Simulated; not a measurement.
```
Eu Mg Bi
1.0
     4.83565    0.00000    0.00000
    -2.41782    4.18779    0.00000
     0.00000    0.00000    7.84628
Eu Mg Bi
1 2 2
Direct
  0.00000 0.00000 0.00000
  0.66667 0.33333 0.62864
  0.33333 0.66667 0.37136
  0.66667 0.33333 0.24638
  0.33333 0.66667 0.75362
```

Space group P-3m1; started from the EuMg2Bi2 prototype; no Hubbard U on the f states and no spin–orbit coupling; spin-polarised.

Computed with an electronic-structure code, DFT r2SCAN, scalar-relativistic, plane waves, PAW.

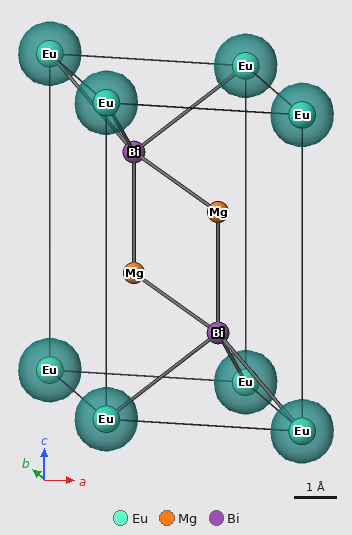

EuMg2Bi2. Isosurface of the spin density at +0.6 e/Å³ (teal), seen slightly off an axis. Sticks mark near contacts.

The density is the valence pseudo-density of a PAW calculation; it isn't the true density close to the nuclei.

Q: Which atoms carry the moments, and with what signs?

A: The spin density sits on Eu: +7.0 μB in one cell of 5 atoms: parallel moments, as they must be, since the calculation's own cell holds one magnetic site. The cell of the calculation (5 atoms) carries 7.0 μB of net spin moment.

Timing: the r2SCAN single point behind this (5 atoms in its input) took 39 s (wall time) on 4 threads of Arm Neoverse V1, with a peak memory of 1.1 GiB. The host was shared, so the time is rough. The program was a development build.
